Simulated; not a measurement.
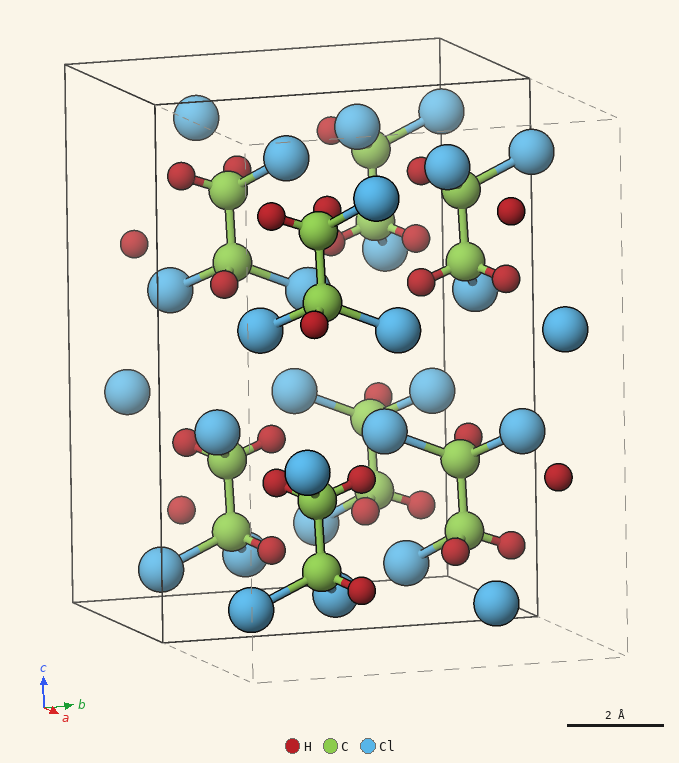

View slightly off an axis, drawn as a ball-and-stick model. A 2×1×1 array of cells is drawn; the conventional unit cell has the solid edges.

The composition is H₃C₂Cl₃.

Question: What does the coordination shell of Cl look like?

Answer: Each Cl has one C at about 1.8 Å.

Question: Give the coordination environment of H.

Answer: One C at about 1.1 Å.

Question: What is the topology of the bonding, in broad terms?

Answer: The bonds build separate H3C2Cl3 groups.

It goes back to a structure based on an entry of the Crystallography Open Database. The geometry was optimised with DFT r2SCAN+D3(BJ), scalar-relativistic, plane waves, PAW.

The r2SCAN+D3(BJ) cell relaxation behind this (32 atoms in its input) took 2.6 min on 8 threads of Arm Neoverse V1, with a peak memory of 3.9 GiB. The host was shared, and the program was a development build.
